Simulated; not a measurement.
**Run report: AlRu, geometry relaxation (part 1 of 3)**

- system: AlRu (slab, 32 atoms in the cell)
- method: DFT PBE+D3(BJ), scalar-relativistic, plane waves, PAW, no spin polarisation

The structure derives from an entry of the Crystallography Open Database. The input holds or restrains some coordinates. It belongs to a series of runs on one base structure; here: clean slab, lower half held. Figures and captions count atoms from 1; the log counts them from 0 in places.

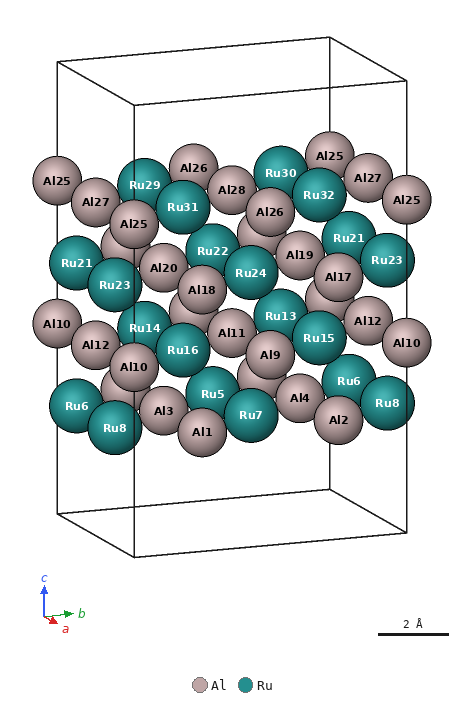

*The structure as given in the input (spheres-only view of the cell of the calculation, with the vacuum cut short, seen slightly off an axis; atoms are numbered from 1 in the order of the input). An atom can appear more than once, as a periodic image.*

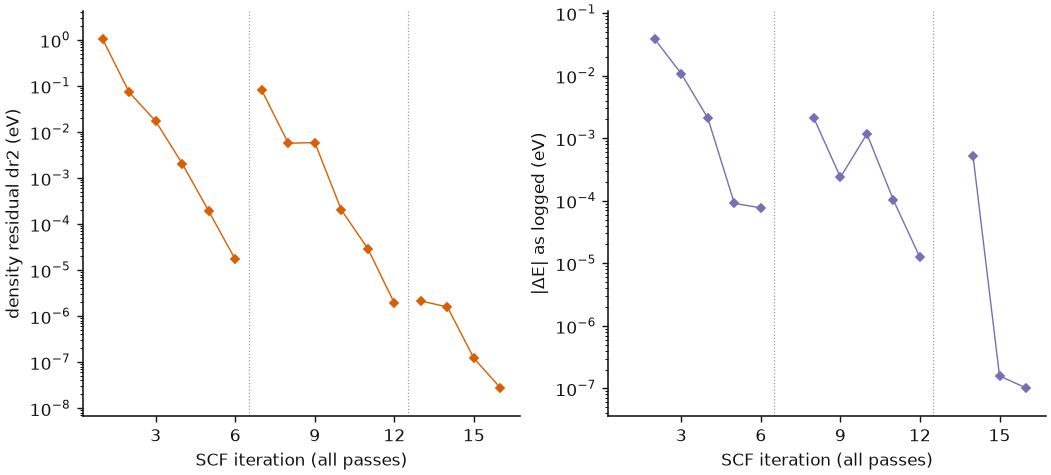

*Convergence of the self-consistent field: density residual dr2 and size of the energy change against the SCF iteration. The dotted lines part the SCF passes of the relaxation: geometry steps, rejected trials and re-solves on a re-selected basis.*

The passes take 6, 6 and 4 iterations.

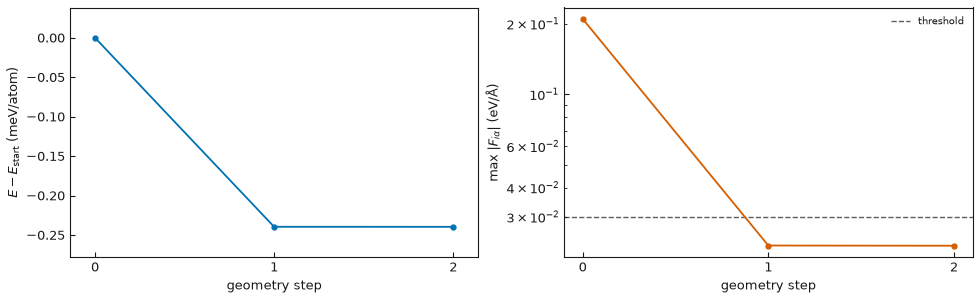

*Progress of the restrained relaxation, step by step (the first geometry is step 0 here and step 1 in the log).*

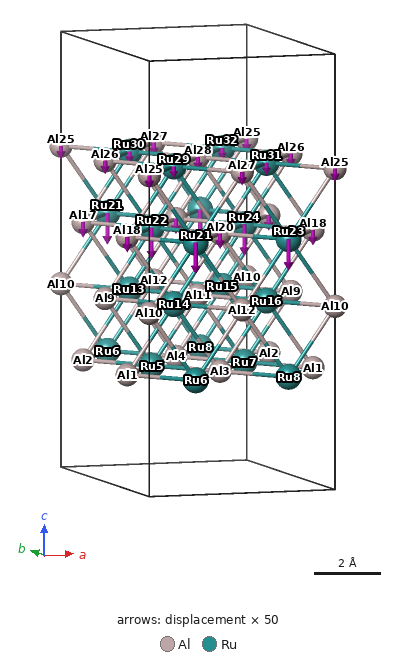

*The starting structure with the displacements as pink arrows, magnified 50 times (ball-and-stick view of the cell of the calculation, with the vacuum cut short, seen slightly off an axis).*

The largest moves, 0.019 Å, are those of Ru21, Ru22, Ru23 and Ru24. Largest moves by element: Ru 0.019 Å, Al 0.009 Å. The cell doesn't change. Among the contacts that change: Al10–Ru21 2.575 → 2.559 Å, Ru13–Al17 2.575 → 2.567 Å. After 2 geometry steps the energy has fallen by 0.2 meV per atom. The largest force component left free by the constraints goes from 0.21 to 0.023 eV/Å. (Atoms are counted from 1 in the order of the input.)

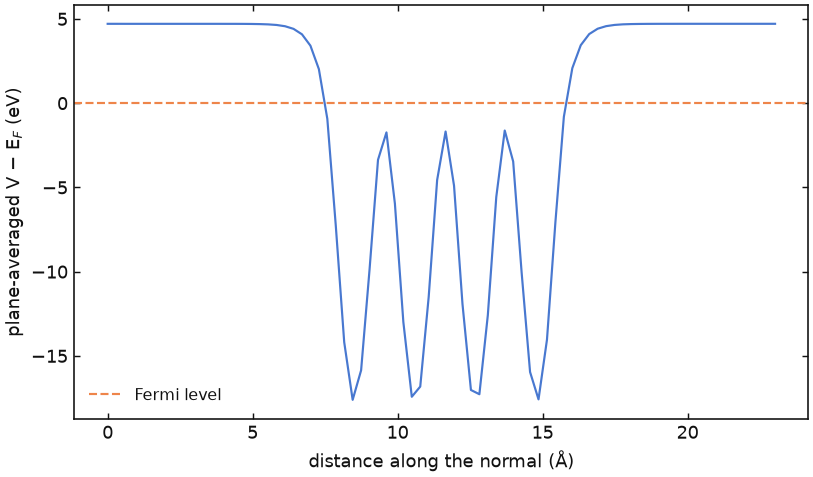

*Plane average of the electrostatic potential energy of an electron across the cell, from the Fermi level.*

The vacuum level lies 4.71 eV above the Fermi level.

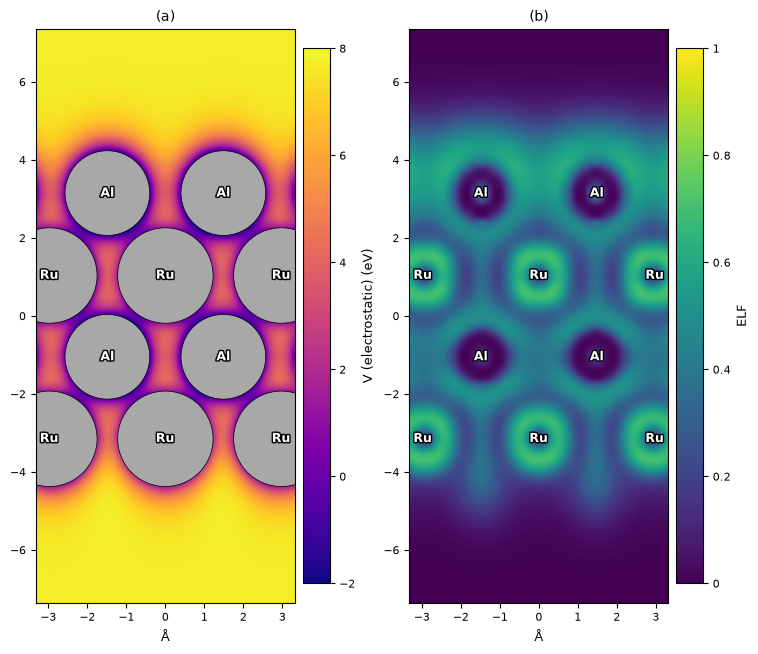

*(a) electrostatic potential (local pseudopotential plus Hartree) felt by an electron; (b) ELF on the (010) plane of the calculation cell, a cut from vacuum to vacuum. Grey discs, where drawn, cover atomic cores.*

Atoms in the plane: Ru and Al. Al–Ru (2.58 Å): the ELF is about 0.40 at the midpoint (no shared electron pair). The strong features right at Ru lie inside the PAW spheres (semicore, d or f shells) and say nothing about bonding. The fields are those of the smooth PAW valence density.

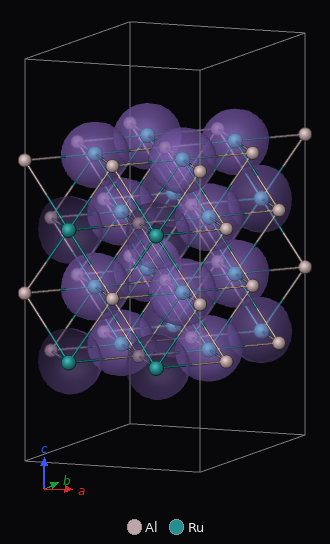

*Isosurface of the valence electron density at 0.6 e/Å³ (purple), seen slightly off an axis. Sticks mark near contacts.*

At this value the density breaks into separate islands; it holds about 65 % of the electrons treated as valence (semicore included). It is pinched off along the Al–Ru (2.56 Å) contacts. On the grid the lowest density along these lines, outside the cores, is 0.27 e/Å³ (Al–Ru, 2.56 Å).

The input that produced these results follows, with the program's output.

**The input**
```yaml
crystal:
  lattice:
    - [5.9471749282, 0.0, 0.0]
    - [0.0, 8.4105754413, 0.0]
    - [0.0, 0.0, 23.3079315809]
  atoms:
    - { symbol: Al, position: [0.0, 0.25, 0.3646827249] }
    - { symbol: Al, position: [0.0, 0.75, 0.3646827249] }
    - { symbol: Al, position: [0.5, 0.25, 0.3646827249] }
    - { symbol: Al, position: [0.5, 0.75, 0.3646827249] }
    - { symbol: Ru, position: [0.25, 0.5, 0.3646827249] }
    - { symbol: Ru, position: [0.25, 0.0, 0.3646827249] }
    - { symbol: Ru, position: [0.75, 0.5, 0.3646827249] }
    - { symbol: Ru, position: [0.75, 0.0, 0.3646827249] }
    - { symbol: Al, position: [0.0, 0.5, 0.4548942416] }
    - { symbol: Al, position: [0.0, 0.0, 0.4548942416] }
    - { symbol: Al, position: [0.5, 0.5, 0.4548942416] }
    - { symbol: Al, position: [0.5, 0.0, 0.4548942416] }
    - { symbol: Ru, position: [0.25, 0.75, 0.4548942416] }
    - { symbol: Ru, position: [0.25, 0.25, 0.4548942416] }
    - { symbol: Ru, position: [0.75, 0.75, 0.4548942416] }
    - { symbol: Ru, position: [0.75, 0.25, 0.4548942416] }
    - { symbol: Al, position: [0.0, 0.75, 0.5451057584] }
    - { symbol: Al, position: [0.0, 0.25, 0.5451057584] }
    - { symbol: Al, position: [0.5, 0.75, 0.5451057584] }
    - { symbol: Al, position: [0.5, 0.25, 0.5451057584] }
    - { symbol: Ru, position: [0.25, 0.0, 0.5451057584] }
    - { symbol: Ru, position: [0.25, 0.5, 0.5451057584] }
    - { symbol: Ru, position: [0.75, 0.0, 0.5451057584] }
    - { symbol: Ru, position: [0.75, 0.5, 0.5451057584] }
    - { symbol: Al, position: [0.0, 0.0, 0.6353172751] }
    - { symbol: Al, position: [0.0, 0.5, 0.6353172751] }
    - { symbol: Al, position: [0.5, 0.0, 0.6353172751] }
    - { symbol: Al, position: [0.5, 0.5, 0.6353172751] }
    - { symbol: Ru, position: [0.25, 0.25, 0.6353172751] }
    - { symbol: Ru, position: [0.25, 0.75, 0.6353172751] }
    - { symbol: Ru, position: [0.75, 0.25, 0.6353172751] }
    - { symbol: Ru, position: [0.75, 0.75, 0.6353172751] }
basis:
  ecutwfc: 420
kpoints:
  mp_grid: { grid: [5, 4, 1] }
hamiltonian:
  xc: pbe
  dispersion: d3bj
scf:
  occupations: { method: gaussian, width: 0.1 }
output:
  forces: true
  eigenvalues: true
  write_density: true
  write_potential: true
  elf: true
  volumetric_format: npy
relax:
  adjacent_minimum: "off"
  f_tol: 0.03
  max_steps: 70
  constraints: [{ sites: [0, 1, 2, 3, 4, 5, 6, 7, 8, 9, 10, 11, 12, 13, 14, 15] }]
efield:
  axis: 3
  dipole_correction: true
  ramp_width: 0.04
```

Run as:
```bash
dft run input.yaml --threads 4 --pin off --max-ram 10240MiB --backend cpu --events-out ev --progress --plain --runs-dir out
```

**Log**
```
Engine: dft, x86_64-unknown-linux-gnu
Pseudopotentials: kind: paw
Pseudopotential: Al, paw, valence charge 3, recommended cutoff 420 eV (normal), Al.paw
Pseudopotential: Ru, paw, valence charge 16, recommended cutoff 420 eV (normal), Ru.paw
Functional definition: PBE
  parameter kappa = 0.804
  parameter beta = 0.06672455060314922
  exchange = pbe_x(kappa = kappa, mu = beta*pi^2/3)
  correlation = pbe_c(beta = beta)
Crystal: 32 atoms, lattice volume = 1165.843 Å³
Basis set: ecut = 420 eV, 22707 PW (Γ), exchange–correlation on 80×120×320 points (8 copies of the dense FFT grid, shifted against one another)
Bands: 184, of which v1, the nominal top of the filled ones, is band 152 counted from 1 (151 counted from 0)
Symmetry: 16 space group operations
k-points: 9 of 20
Non-local potential: Al, projectors of the file, l = 0: 2, l = 1: 2, l = 2: 1
Non-local potential: Ru, projectors of the file, l = 0: 3, l = 1: 2, l = 2: 2, l = 3: 1
PAW form: soft (Blöchl's): semilocal exchange-correlation on the pseudo side does not see the compensation charge
PAW one-centre angular grid: Al, 110 points (default); XC on 64 Gauss nodes
PAW one-centre angular grid: Ru, 590 points (default); XC on 64 Gauss nodes
Initial density: superposition of atomic densities (neutral atoms: chi_scale 0, normalization atom), corrected by the library's trained network
Initial wavefunctions: pseudopotential atomic-orbital guess
Functional: x = pbe(κ = 0.804, μ = 0.2195149727645171), c = pbe(β = 0.06672455060314922)
SCF iter   1: F=—  HF=-102677.885421 eV  |F-HF|=—  |Δ(HF+E_count)|=         —  Δρ=5.98e-3  dr2=1.03e0  ethr=1.77e-3  p=0.000 e·Å  D=8.42e-14 V/Å  ΔV_dip=-0.00 eV  dr2_dipole=3.50e-7  V_vac-E_F(+/−)=4.62/4.62 eV  ⟨swp⟩=9.2  Hψ=8046  notcnv=0  defer=24
efield: sawtooth ramp at fractional position 0.9800 (placed from the atoms, in the widest stretch of the axis that holds none; the zero of the levels goes with the place), width 0.0400; the density the first Hamiltonian is built on has a dipole p = 0.000 e·Å; the dipole correction subtracts the counter field D = 8.42e-14 V/Å, which shifts the + side's vacuum level by -0.00 eV against the − side's; the planar-averaged density in the ramp window peaks in size at 1.2e-5 e/Å³
preconditioner: auto → LDOS  [metal: Δε(μ)=0.045 eV  Ē_g=5.006 eV  σ=0.100 eV  W_gap=0.24  n_scr=196 (ndim 8)  ℏωp=14.4 eV  f_vac=0.556  D(μ)=29.70/eV (n_scr^D=186)  β→1.0]
SCF iter   2: F=—  HF=-102677.847212 eV  |F-HF|=—  |Δ(HF+E_count)|=   3.82e-2  Δρ=3.16e-3  dr2=7.25e-2  ethr=3.38e-4  p=0.000 e·Å  D=4.86e-5 V/Å  ΔV_dip=-0.00 eV  dr2_dipole=3.15e-5  V_vac-E_F(+/−)=4.70/4.70 eV  ⟨swp⟩=2.7  Hψ=2577  notcnv=0  defer=119
SCF iter   3: F=—  HF=-102677.836463 eV  |F-HF|=—  |Δ(HF+E_count)|=   1.07e-2  Δρ=1.17e-3  dr2=1.70e-2  ethr=2.38e-5  p=-0.000 e·Å  D=-3.01e-5 V/Å  ΔV_dip=0.00 eV  dr2_dipole=2.54e-6  V_vac-E_F(+/−)=4.69/4.69 eV  ⟨swp⟩=3.1  Hψ=3541  notcnv=0  defer=119
SCF iter   4: F=—  HF=-102677.834370 eV  |F-HF|=—  |Δ(HF+E_count)|=   2.09e-3  Δρ=3.04e-4  dr2=2.05e-3  ethr=5.60e-6  p=-0.000 e·Å  D=-5.64e-6 V/Å  ΔV_dip=0.00 eV  dr2_dipole=3.45e-7  V_vac-E_F(+/−)=4.70/4.70 eV  ⟨swp⟩=2.1  Hψ=2231  notcnv=0  defer=119
SCF iter   5: F=—  HF=-102677.834279 eV  |F-HF|=—  |Δ(HF+E_count)|=   9.07e-5  Δρ=1.02e-4  dr2=1.90e-4  ethr=6.75e-7  p=-0.000 e·Å  D=-1.47e-6 V/Å  ΔV_dip=0.00 eV  dr2_dipole=2.99e-8  V_vac-E_F(+/−)=4.70/4.70 eV  ⟨swp⟩=2.1  Hψ=2393  notcnv=0  defer=87
SCF iter   6: F=-102677.834348 eV  HF=-102677.834356 eV  |F-HF|=7.98e-6  |Δ(HF+E_count)|=   7.70e-5  Δρ=2.47e-5  dr2=1.70e-5  ethr=7.40e-9  p=-0.000 e·Å  D=-6.49e-7 V/Å  ΔV_dip=0.00 eV  dr2_dipole=7.40e-9  V_vac-E_F(+/−)=4.71/4.71 eV  ⟨swp⟩=24.9  Hψ=18852  notcnv=0
SCF 1 converged in 6 iterations: F = -102677.834348 eV  dr2 = 1.70e-5
  greatest PAW one-centre occupation: 0.999 electrons in one spin orbital (limit 2), on the Ru atom at site 7 (counted from 0), in its partial waves of l = 0
relax step   1: F+E_penalty+E_count = -102677.83434789 eV  Δ(F+E_penalty+E_count) = +0.000e0 eV  max|allowed force component| = 2.101e-1 eV/Å  Δτ_max = 0.0000 Å  (6 SCF iters, dr2 threshold 2.25e-5 eV, accepted)
Initial density: handed on by an earlier stage of this run
Initial wavefunctions: those handed on with the density
iter 1 solved again at ethr=2.62e-5 eV; its pass at ethr=3.10e-3 eV (dr2=7.98e-2 eV) is discarded
```

Time and hardware: a run of the PBE+D3(BJ) relaxation behind this (32 atoms in its input) needed 4.9 min of wall time on 4 threads of Intel Xeon at 2.5 GHz (Skylake/Cascade Lake), with a peak memory of 4.3 GiB. The host was shared, so the time is rough. The program was a development build.
